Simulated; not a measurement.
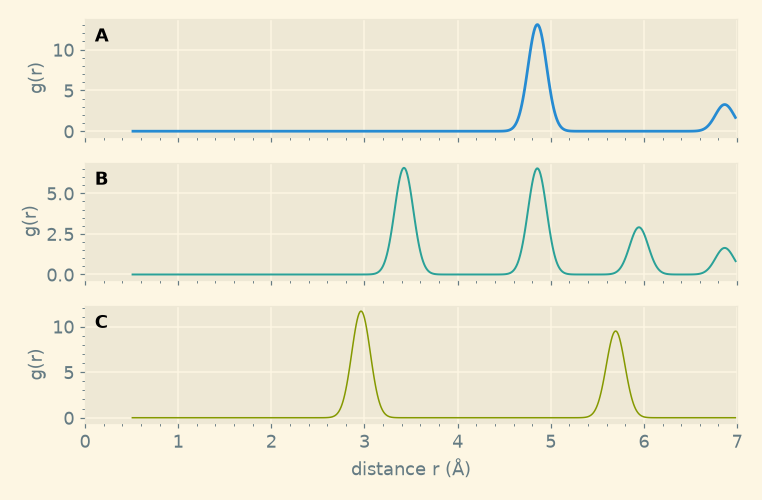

Partial pair correlation functions g(r) computed from the static structure of Rb2O, each distance broadened by a Gaussian of σ = 0.10 Å. Structure used: the end point of a relaxation with DFT PBE, scalar-relativistic, plane waves, PAW.

```yaml
crystal:
  lattice:
    - [6.86866, 0.00000, 0.00000]
    - [0.00000, 6.86866, 0.00000]
    - [0.00000, 0.00000, 6.86866]
  atoms:
    - { symbol: Rb, position: [0.25000, 0.75000, 0.75000] }
    - { symbol: Rb, position: [0.25000, 0.25000, 0.75000] }
    - { symbol: O, position: [0.00000, 0.00000, 0.00000] }
    - { symbol: Rb, position: [0.25000, 0.25000, 0.25000] }
    - { symbol: Rb, position: [0.25000, 0.75000, 0.25000] }
    - { symbol: O, position: [0.00000, 0.50000, 0.50000] }
    - { symbol: Rb, position: [0.75000, 0.75000, 0.25000] }
    - { symbol: Rb, position: [0.75000, 0.25000, 0.25000] }
    - { symbol: O, position: [0.50000, 0.00000, 0.50000] }
    - { symbol: Rb, position: [0.75000, 0.25000, 0.75000] }
    - { symbol: Rb, position: [0.75000, 0.75000, 0.75000] }
    - { symbol: O, position: [0.50000, 0.50000, 0.00000] }
```

### Assign each lettered curve to its atom pair.

panel A is O–O (first distance 4.86 Å); panel B is Rb–Rb (first distance 3.43 Å); panel C is Rb–O (first distance 2.97 Å).

### Give the first two coordination shells of each pair (distances closer than 0.12 Å counted as one shell; neighbours averaged over all atoms of the first element).

```json
{"pair": "O–O", "first shell (Å)": "4.86", "neighbours in it": "12 O per O", "second shell (Å)": "6.87", "neighbours in the second": "6"}
{"pair": "Rb–Rb", "first shell (Å)": "3.43", "neighbours in it": "6 Rb per Rb", "second shell (Å)": "4.86", "neighbours in the second": "12"}
{"pair": "Rb–O", "first shell (Å)": "2.97", "neighbours in it": "4 O per Rb", "second shell (Å)": "5.70", "neighbours in the second": "12"}
```

A run of the PBE cell relaxation behind this (3 atoms in its input) took 4.8 s (wall time) on 4 threads of Arm Neoverse V1, with a peak memory of 0.37 GiB. Launch command: `dft run input.yaml --threads 4 --pin off --max-ram 11264MiB --backend cpu --events-out ev --progress --plain --runs-dir out`. The host was shared with other jobs. The program was a development build.
